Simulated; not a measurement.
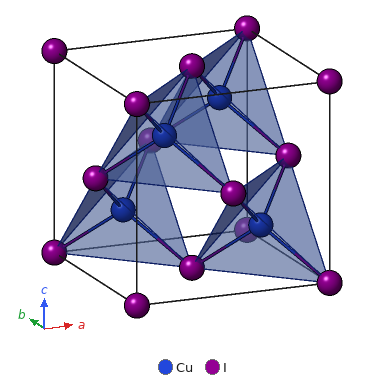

System: CuI, space group F-43m (No. 216). The picture shows the conventional cell.

Structure:
```cif
data_structure
_symmetry_space_group_name_H-M 'P 1'
_symmetry_Int_Tables_number 1
_cell_length_a 4.2872
_cell_length_b 4.2872
_cell_length_c 4.2872
_cell_angle_alpha 60.000
_cell_angle_beta 60.000
_cell_angle_gamma 60.000
_cell_volume 55.72
loop_
_atom_site_label
_atom_site_type_symbol
_atom_site_fract_x
_atom_site_fract_y
_atom_site_fract_z
_atom_site_occupancy
Cu1 Cu 0.25000 0.25000 0.25000 1
I1 I 0.00000 0.00000 0.00000 1
```

Method: volume and cell lengths of one structure relaxed by several density functionals; plane waves with PAW datasets, Γ-centred k mesh. All runs: no spin polarisation.

```tsv
setting	value
occupations	Gaussian
smearing width	0.02 eV
```

The space group named is that of the starting cell.

What does the calculation give for the volume by functional? The cases: PBE; PBEsol; PBE+D3(BJ).

PBEsol gives 26.18 Å³/atom, PBE+D3(BJ) 26.61 Å³/atom and PBE 28.07 Å³/atom.

| functional | volume (Å³/atom) | gap on the k mesh (eV) |
| --- | --- | --- |
| PBE | 28.07 | 1.102 |
| PBEsol | 26.18 | 1.174 |
| PBE+D3(BJ) | 26.61 | 1.246 |

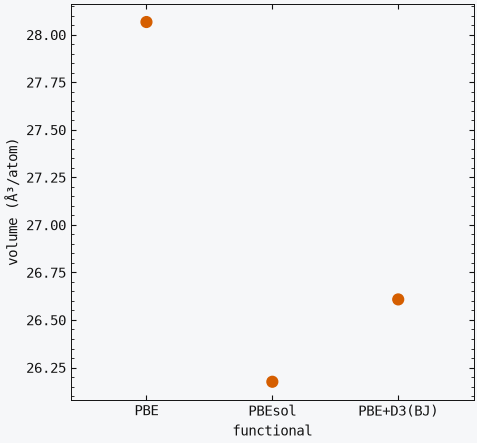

Wall time of the runs with 2 atoms in the input, where recorded: PBE+D3(BJ) cell relaxation, 9.4 s on one thread of Arm Neoverse V2; PBEsol cell relaxation, 11 s on one thread of Arm Neoverse V2; PBE cell relaxation, 12 s on 2 threads of Intel Xeon Platinum 8259CL (Skylake/Cascade Lake). This isn't a like-for-like benchmark. The hosts were shared, so the times are rough. The program was a development build.
